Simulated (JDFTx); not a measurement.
**Energy of MoP along an even scaling of the cell**

System: MoP (P-6m2, 2 atoms in the cell).
Method: Kohn-Sham DFT of a periodic cell, PBEsol, PseudoDojo-SR-PBEsol-0.4.1-standard, no spin polarisation (JDFTx 1.7.0 (patched build)).

The 7 runs differ only in the geometry, by an even scaling of the cell at fixed fractional positions. The structure derives from an entry of the Crystallography Open Database.

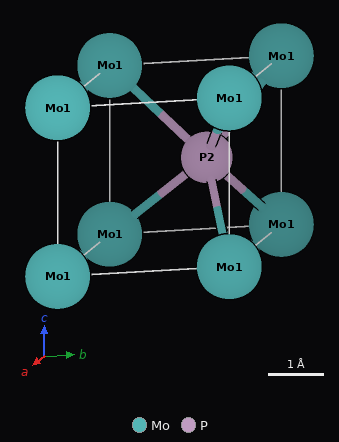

Figure 1. The structure of run 4 (ball-and-stick view of the cell of the calculation, seen slightly off an axis; atoms are numbered from 1 in the order of the input). An atom can appear more than once, as a periodic image.

## Input of run 4
```
lattice \
    6.0905872997    -3.0452936498     0.0000000000 \
    0.0000000000     5.2746033255     0.0000000000 \
    0.0000000000     0.0000000000     6.0301160637
coords-type Lattice
ion Mo     0.0000000000     0.0000000000     0.0000000000 1
ion P      0.3333333333     0.6666666667     0.5000000000 1

ion-species pseudo/Mo.upf
ion-species pseudo/P.upf
elec-cutoff 40 320
elec-ex-corr gga-PBEsol
kpoint-folding 10 10 8
elec-smearing Fermi 0.0018374661
elec-n-bands 15
electronic-SCF nIterations 100 energyDiffThreshold 1e-09
electronic-minimize nIterations 30 energyDiffThreshold 1e-7
forces-output-coords Cartesian

dump-name run.$VAR
dump End Ecomponents EigStats BandEigs Kpoints Forces Stress ElecDensity Dtot KEdensity
```

Command:
```bash
jdftx -c 1 -i MoP.in -o MoP.out
```

Lattice vectors (Å) and fractional positions of run 4:
```
   3.223000    0.000000    0.000000
  -1.611500    2.791200    0.000000
   0.000000    0.000000    3.191000
Mo  0.000000  0.000000  0.000000
P   0.333333  0.666667  0.500000
```

Run 6 differs from it as follows:
```diff
-    6.0905872997    -3.0452936498     0.0000000000 \
-    0.0000000000     5.2746033255     0.0000000000 \
-    0.0000000000     0.0000000000     6.0301160637
+    6.1707357974    -3.0853678988     0.0000000000 \
+    0.0000000000     5.3440139606     0.0000000000 \
+    0.0000000000     0.0000000000     6.1094687961
```

## Results, with one run withheld

| run | volume per atom (Å³) | free energy per atom, from the lowest run given (meV) | pressure (GPa) |
| --- | --- | --- | --- |
| 1 | 13.492 | 23.30 | 12.31 |
| 2 | 13.779 | 6.61 | 6.37 |
| 3 | 14.066 | 0.00 | 1.06 |
| 4 | 14.353 | 2.41 | −3.71 |
| 5 | 14.640 | 12.91 | −7.98 |
| 6 | 14.927 | ? | ? |
| 7 | 15.214 | 54.87 | −15.22 |

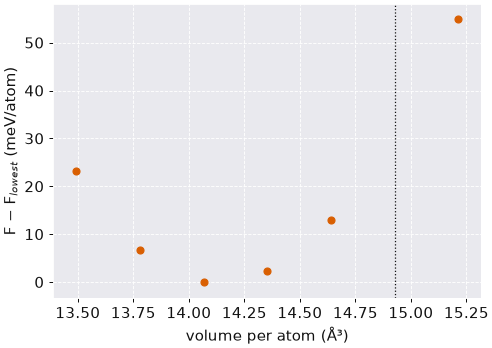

Figure 2. Free energy per atom of the runs given; the dotted line marks run 6.

What should run 6 give?

A cubic polynomial in V^(−2/3) (the Birch–Murnaghan form), fitted to the 6 runs given, misses them by under 0.01 meV per atom. With x = V^(−2/3) − 0.17022 Å⁻², it reads F = 0.43782 − 1455.5 x + 8.1681e+05 x² + 1.0278e+06 x³ (meV per atom). At run 6 it gives 30.65 meV per atom, and the run itself gives 30.65. The slope of the fit gives a pressure −dF/dV of −11.78 GPa there, and the run prints −11.80 GPa. The fit has its minimum at 14.128 Å³ per atom, where V d²F/dV² gives 242 GPa. Cell shape and fractional positions are held, so this is the stiffness under even scaling; the relaxed bulk modulus wasn't computed.

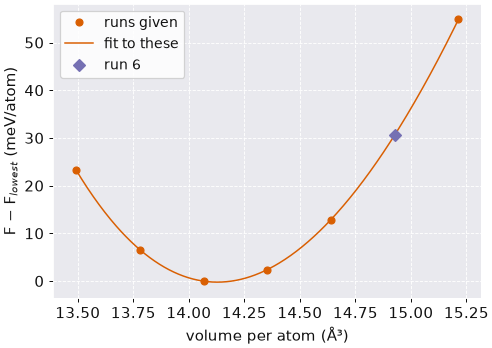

Figure 3. The fit and the withheld run.

## Some lines of the output (run 6)
```
[...]
unit cell volume = 201.469
     Etot =      -75.1706147178984168
        F =      -75.1707825179057068
	HOMO-LUMO gap: +0.002709
	Optical gap  : +0.029556 at state 65 ( [ +0.300000 +0.300000 +0.000000 ] spin 0 )
```

Time and hardware: 7 timed runs behind this (PBEsol equation of state; inputs of 2 atoms) needed 53 to 55 s of wall time each (median 54 s), on one thread of Intel Xeon 6975P-C (Granite Rapids). The hosts were shared with other jobs, which can slow a run.
